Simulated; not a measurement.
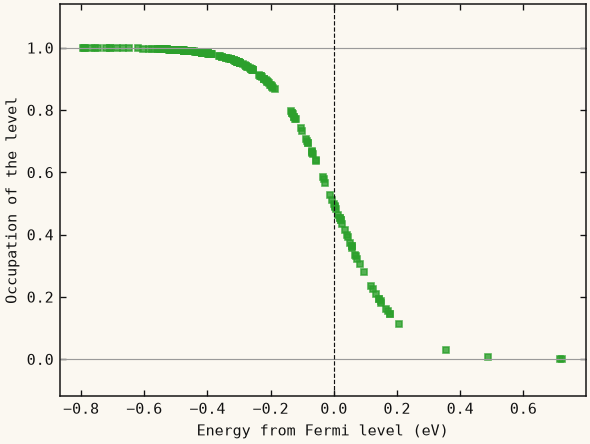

Occupations of the one-electron levels of the k mesh against their energy, from a run on EuCoO₃, space group Pm-3m, 5 atoms in the cell, with the program.

Which smearing scheme was used (Fermi-Dirac, Gaussian, Methfessel-Paxton or cold), and about what width?

Fermi-Dirac smearing with a width of 0.1 eV. The occupations stay between 0 and 1 and have long exponential tails; the slope at the Fermi level is 1/(4 × width).

The run behind this (5 atoms in its input) took 5.2 min of wall time on one thread of Arm Neoverse V1. The host was shared, so the time is rough. The program was a development build.
